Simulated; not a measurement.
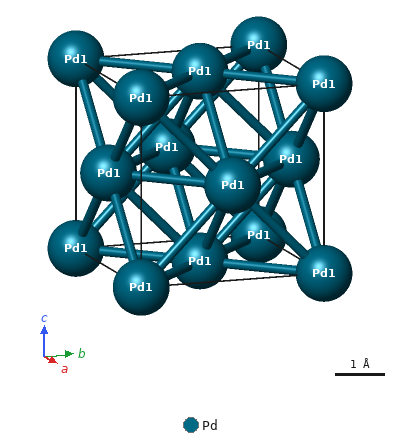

**Figure 1.** The input geometry of run A (ball-and-stick view of the cell 4 times as large as that of the calculation, set on its symmetry axes, seen slightly off an axis; atoms are numbered from 1 in the order of the input). An atom can appear more than once, as a periodic image. Near neighbours in the periodic cell (some may lie outside the picture): Pd has 12 Pd at 2.81 Å.

## From Pd to Pt

System: Pd (1 atom in the cell).
Method of run A: DFT PBEsol, scalar-relativistic, plane waves, PAW, no spin polarisation.
System of run B: Pt (Fm-3m, 1 atom in the cell).

On run A: The structure was made by swapping elements on the sites of another compound; it need not be a known phase. On run B: The structure derives from an entry of the Crystallography Open Database. Text and figures count atoms from 1; the logs count them from 0 in places.

**The input, run A**
```yaml
crystal:
  lattice:
    - [0.0, 1.9881792681, 1.9881792681]
    - [1.9881792681, 0.0, 1.9881792681]
    - [1.9881792681, 1.9881792681, 0.0]
  atoms:
    - { symbol: Pd, position: [0.0, 0.0, 0.0] }
basis:
  ecutwfc: 420
kpoints:
  mp_grid: { grid: [8, 8, 8] }
hamiltonian:
  xc: pbesol
scf:
  occupations: { method: gaussian, width: 0.1 }
output:
  forces: true
  stress: true
  eigenvalues: true
```

Launched with:
```bash
dft run input.yaml --threads 1 --pin off --max-ram 2560MiB --backend cpu --events-out ev --progress --plain --runs-dir out
```

Hardware: 1 thread of AMD EPYC (Zen 3), 189 GiB of memory available, shared host.

**Output, shortened to warnings, some set-up lines, iterations and results (run A)**
```
Basis set: ecut = 420 eV, 331 PW (Γ), exchange–correlation on 40×40×40 points (8 copies of the dense FFT grid, shifted against one another)
Symmetry: 48 space group operations
k-points: 29 of 512
Initial density: superposition of atomic densities (neutral atoms: chi_scale 0, normalization atom), corrected by the library's trained network
[...]
SCF iter   1: F=—  HF=-6906.583959 eV  |F-HF|=—  |Δ(HF+E_count)|=         —  Δρ=7.72e-3  dr2=8.04e-3  ethr=1.77e-3  ⟨swp⟩=4.9  Hψ=2147  notcnv=0
SCF iter   2: F=—  HF=-6906.581893 eV  |F-HF|=—  |Δ(HF+E_count)|=   2.07e-3  Δρ=1.69e-3  dr2=2.93e-4  ethr=4.47e-5  ⟨swp⟩=1.3  Hψ=645  notcnv=0
SCF iter   3: F=—  HF=-6906.581847 eV  |F-HF|=—  |Δ(HF+E_count)|=   4.63e-5  Δρ=4.49e-4  dr2=6.02e-6  ethr=1.63e-6  ⟨swp⟩=2.3  Hψ=506  notcnv=0
SCF iter   4: F=—  HF=-6906.581852 eV  |F-HF|=—  |Δ(HF+E_count)|=   5.89e-6  Δρ=5.94e-5  dr2=2.23e-7  ethr=3.35e-8  ⟨swp⟩=2.7  Hψ=592  notcnv=0
SCF iter   5: F=-6906.581853 eV  HF=-6906.581853 eV  |F-HF|=1.91e-9  |Δ(HF+E_count)|=   1.79e-7  Δρ=6.61e-6  dr2=2.56e-9  ethr=1.24e-9  ⟨swp⟩=2.0  Hψ=612  notcnv=0
SCF iter   6: F=-6906.581853 eV  HF=-6906.581853 eV  |F-HF|=1.46e-11  |Δ(HF+E_count)|=  6.54e-10  Δρ=5.56e-7  dr2=2.13e-11  ethr=1.42e-11  ⟨swp⟩=2.0  Hψ=1134  notcnv=0
SCF 1 converged in 6 iterations: F = -6906.581853 eV  dr2 = 2.13e-11
SCF converged after 6 iterations
Free energy (F): -6906.581853 eV
Harris-Foulkes:  -6906.581853 eV  (|F-HF|=1.46e-11)
Internal energy: -6906.569612 eV  (E = F + TS)
E sigma→0 (E₀):  -6906.575733 eV
Entropy (-TS):   -0.012240 eV (-12.240 meV/atom)
Fermi energy:    18.110876 eV
--- Per-component energies (eV) ---
  E_band       = -164.085189
  E_kinetic    = 512.030148
  E_local      = -1838.014029  (includes V_loc(G=0)·N_el)
  E_nonlocal   = 219.563695
  E_hartree    = 741.023420
  E_xc         = -166.892820
  E_vxc        = -210.117223  (∫ρ·V_xc dr)
  E_paw        = -3684.859791  (= ΣΔE_a)
  E_vpaw       = -329.595041  (= ΣTr[D̂ρ^β])
  E_aug_tail   = 0.000219  (compensation charges beyond the density's cutoff)
  E_ewald      = -2689.722979
  E_core_change = 0.302524  (= ΣΔE_core)
  E_smearing   = -0.012240  (= −TS)
  E_closure    = 0.000000  (closes the sum)
  Σ components = -6906.581853   (vs F -6906.581853, Δ=0.00e0)
--- Forces (eV/Å), atoms counted from 1 ---
  atom   1  Pd     0.00000000    -0.00000000    -0.00000000
  max |Σ_I F_I| component: 2.47e-32 eV/Å
--- Stress (GPa, compression-positive) ---
      -12.031476      -0.000000      -0.000000
       -0.000000     -12.031476       0.000000
        0.000000       0.000000     -12.031476
  P = ⅓ Tr σ = -12.0315 GPa (-120.315 kbar)
```

The input of run B differs as follows (lines with − go, lines with + come):
```diff
-    - [0.0, 1.9881792681, 1.9881792681]
-    - [1.9881792681, 0.0, 1.9881792681]
-    - [1.9881792681, 1.9881792681, 0.0]
+    - [0.0, 1.9579, 1.9579]
+    - [1.9579, 0.0, 1.9579]
+    - [1.9579, 1.9579, 0.0]
-    - { symbol: Pd, position: [0.0, 0.0, 0.0] }
+    - { symbol: Pt, position: [0.0, 0.0, 0.0] }
```

How does run B compare with run A?

The total energies belong to different systems, so their difference says nothing on which is more stable or more accurate. The pressure goes from −12.03 to −0.09 GPa. The volume per atom goes from 15.72 to 15.01 Å³. The number of SCF iterations is the same. The plane waves at Γ go from 331 to 283.

**Output, shortened to warnings, some set-up lines, iterations and results (run B)**
```
Basis set: ecut = 420 eV, 283 PW (Γ), exchange–correlation on 40×40×40 points (8 copies of the dense FFT grid, shifted against one another)
Symmetry: 48 space group operations
k-points: 29 of 512
Initial density: superposition of atomic densities (neutral atoms: chi_scale 0, normalization atom), corrected by the library's trained network
[...]
SCF iter   1: F=—  HF=-12383.816803 eV  |F-HF|=—  |Δ(HF+E_count)|=         —  Δρ=9.15e-3  dr2=1.09e-2  ethr=1.77e-3  ⟨swp⟩=5.0  Hψ=2084  notcnv=0
SCF iter   2: F=—  HF=-12383.813484 eV  |F-HF|=—  |Δ(HF+E_count)|=   3.32e-3  Δρ=4.30e-3  dr2=2.28e-3  ethr=6.06e-5  ⟨swp⟩=1.0  Hψ=612  notcnv=0
SCF iter   3: F=—  HF=-12383.812830 eV  |F-HF|=—  |Δ(HF+E_count)|=   6.54e-4  Δρ=5.26e-4  dr2=1.97e-5  ethr=1.27e-5  ⟨swp⟩=2.0  Hψ=508  notcnv=0
SCF iter   4: F=—  HF=-12383.812832 eV  |F-HF|=—  |Δ(HF+E_count)|=   2.02e-6  Δρ=8.73e-5  dr2=3.59e-7  ethr=1.09e-7  ⟨swp⟩=2.6  Hψ=630  notcnv=0
SCF iter   5: F=-12383.812832 eV  HF=-12383.812832 eV  |F-HF|=8.87e-9  |Δ(HF+E_count)|=   1.08e-7  Δρ=1.01e-5  dr2=1.37e-8  ethr=1.99e-9  ⟨swp⟩=2.1  Hψ=550  notcnv=0
SCF iter   6: F=-12383.812832 eV  HF=-12383.812832 eV  |F-HF|=7.28e-12  |Δ(HF+E_count)|=   3.39e-9  Δρ=9.25e-7  dr2=5.11e-11  ethr=7.62e-11  ⟨swp⟩=2.3  Hψ=1163  notcnv=0
SCF 1 converged in 6 iterations: F = -12383.812832 eV  dr2 = 5.11e-11
SCF converged after 6 iterations
Free energy (F): -12383.812832 eV
Harris-Foulkes:  -12383.812832 eV  (|F-HF|=7.28e-12)
Internal energy: -12383.804084 eV  (E = F + TS)
E sigma→0 (E₀):  -12383.808458 eV
Entropy (-TS):   -0.008748 eV (-8.748 meV/atom)
Fermi energy:    23.307326 eV
--- Per-component energies (eV) ---
  E_band       = -130.264998
  E_kinetic    = 637.854739
  E_local      = -1455.894586  (includes V_loc(G=0)·N_el)
  E_nonlocal   = 202.734852
  E_hartree    = 539.266648
  E_xc         = -260.505982
  E_vxc        = -302.632342  (∫ρ·V_xc dr)
  E_paw        = -9316.226917  (= ΣΔE_a)
  E_vpaw       = -290.861413  (= ΣTr[D̂ρ^β])
  E_aug_tail   = 0.000199  (compensation charges beyond the density's cutoff)
  E_ewald      = -2731.320018
  E_core_change = 0.286981  (= ΣΔE_core)
  E_smearing   = -0.008748  (= −TS)
  E_closure    = 0.000000  (closes the sum)
  Σ components = -12383.812832   (vs F -12383.812832, Δ=0.00e0)
--- Forces (eV/Å), atoms counted from 1 ---
  atom   1  Pt    -0.00000000     0.00000000     0.00000000
  max |Σ_I F_I| component: 1.44e-32 eV/Å
--- Stress (GPa, compression-positive) ---
       -0.089998       0.000000       0.000000
        0.000000      -0.089998       0.000000
        0.000000       0.000000      -0.089998
  P = ⅓ Tr σ = -0.0900 GPa (-0.900 kbar)
```

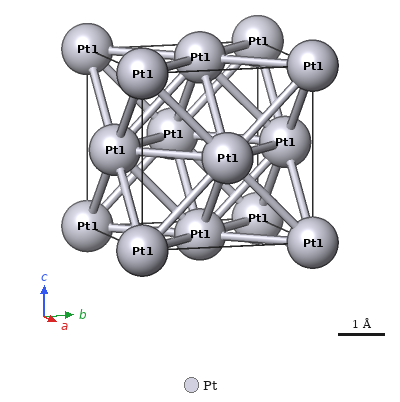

**Figure 2.** The input structure of run B (ball-and-stick view of the cell 4 times as large as that of the calculation, set on its symmetry axes, seen slightly off an axis; atoms are numbered from 1 in the order of the input). An atom can appear more than once, as a periodic image.

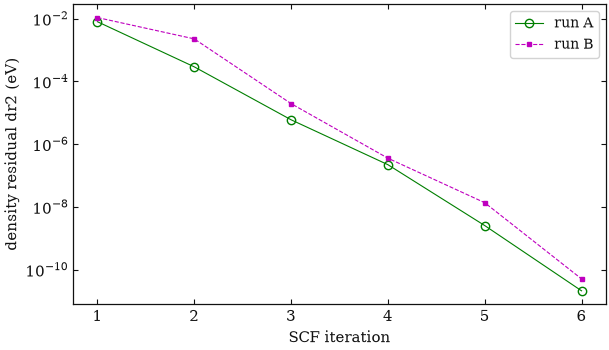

**Figure 3.** Convergence of the two runs: density residual dr2 against the SCF iteration. Run A takes 6 iterations in all, and run B takes 6.

**The two runs side by side**

| quantity | run A | run B |
| --- | --- | --- |
| outcome | converged | converged |
| free energy per atom (eV) | −6906.5819 | −12383.8128 |
| energy per atom, smearing taken to zero (eV) | −6906.5757 | −12383.8085 |
| gap on the mesh (eV) | 0.00 | 0.00 |
| pressure (GPa) | −12.03 | −0.09 |
| volume per atom (Å³) | 15.72 | 15.01 |
| largest force (eV/Å) | 0.000 | 0.000 |
| SCF iterations | 6 | 6 |
| irreducible k-points | 29 | 29 |
| plane waves at Γ | 331 | 283 |
| wall time (shared host) | 1.7 s | 1.6 s |

For run A: The cell is under a tension of 12.0 GPa at this level, so it is not at its volume of zero pressure. For run B: Spin–orbit coupling is left out, which matters for Pt.
